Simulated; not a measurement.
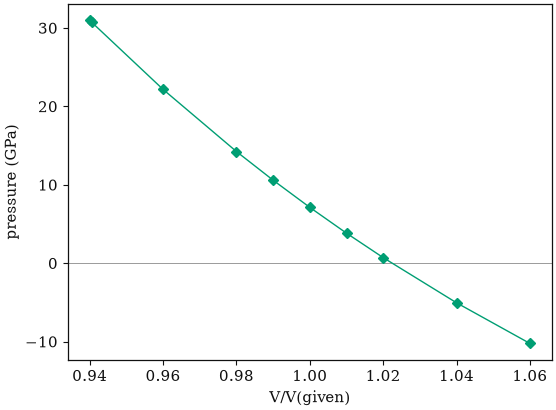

The figure shows the pressure against V/V(given).

How it was computed, with an electronic-structure code: periodic Kohn-Sham DFT of a crystal at fixed atoms, scaled to the stated factor times the given cell; pressure positive in compression, energy less spherical unpolarised free atoms. Level: PBE.

**For which of these solids was it computed?**
A. InSe, C2/m (No. 12), 26.1 Å³/atom
B. GaAs, F-43m (No. 216), 22.6 Å³/atom
C. NbN, Fm-3m (No. 225), 10.6 Å³/atom

C, NbN: pressure from −10.2 GPa to 31.0 GPa. The others give: GaAs, pressure from −0.576 GPa to 8.677 GPa; InSe, pressure from 0.628 GPa to 7.507 GPa.

For GaAs, limits of the calculation: small gap, it may come from the mesh.

For InSe, limits of the calculation: field gradient without spin-orbit coupling on heavy atoms; the volumes run don't bracket the minimum of the energy, so any equilibrium value is extrapolated; shape and atomic fractions are frozen while scaling, which makes layered, chain and framework solids too stiff.

Time and hardware: 23 timed runs behind this (inputs of 2 to 4 atoms) needed 3.4 to 29 s of wall time each (median 5.2 s), on one thread of various Arm Neoverse and Intel Xeon processors. The hosts were shared, and the program was a development build.
